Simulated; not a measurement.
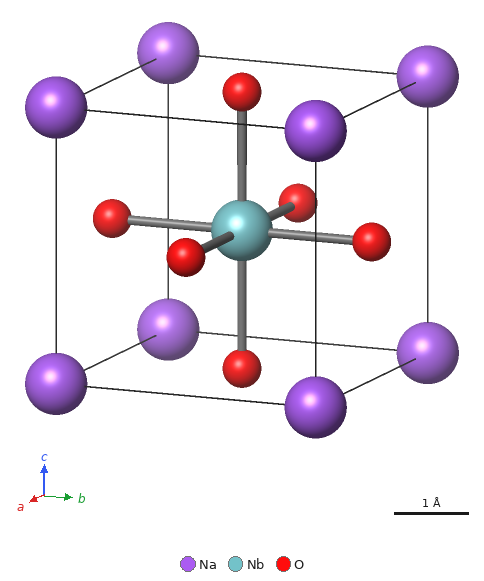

Normal modes of crystalline NaNbO₃ relaxed at 18 GPa, space group Pm-3m (No. 221), at the zone centre. Style: ball-and-stick. Shown: the cell of the calculation, slightly off an axis. Only the shorter bonds are drawn.

The calculation used an electronic-structure code, DFT PBE, scalar-relativistic, plane waves, PAW.

Input
```yaml
crystal:
  lattice:
    - [3.8681743036, 0.0, 0.0]
    - [0.0, 3.8681743036, 0.0]
    - [0.0, 0.0, 3.8681743036]
  atoms:
    - { symbol: Na, position: [0.0, 0.0, 0.0] }
    - { symbol: Nb, position: [0.5, 0.5, 0.5] }
    - { symbol: O, position: [0.5, 0.5, 0.0] }
    - { symbol: O, position: [0.0, 0.5, 0.5] }
    - { symbol: O, position: [0.5, 0.0, 0.5] }
basis:
  ecutwfc: 420
kpoints:
  mp_grid: { grid: [8, 8, 8] }
hamiltonian:
  xc: pbe
scf:
  occupations: { method: fixed }
output:
  eigenvalues: true
phonons:
  method: dfpt
  dielectric: true
  rigid_motions: translations
  eigenvectors: true
```

Run as
```bash
dft run input.yaml --threads 1 --pin off --max-ram 1228MiB --backend cpu --events-out ev --progress --plain --runs-dir out
```

Frequencies are those without the non-analytic (LO–TO) term.

Which optical modes does it have, at what frequencies, and is it stable there?

The calculation's cell holds 5 atoms, so there are 12 optical modes, in 4 levels. The optical modes span 3T₁u + T₂u. One level is unstable (imaginary frequency).

```
level  symmetry  frequency (cm⁻¹)         activity
    1       T₁u              159i  infrared-active
    2       T₂u                80           silent
    3       T₁u               143  infrared-active
    4       T₁u               633  infrared-active
```

The modes drawn as arrows (one member of each degenerate set):

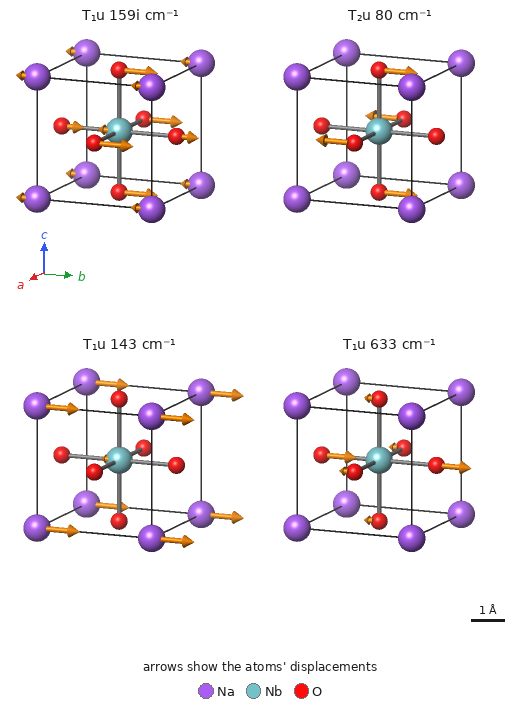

Timing: the PBE phonon run behind this took 7.8 min of wall time on one thread of Arm Neoverse N1. The host was shared, so the time is rough. The program was a development build.
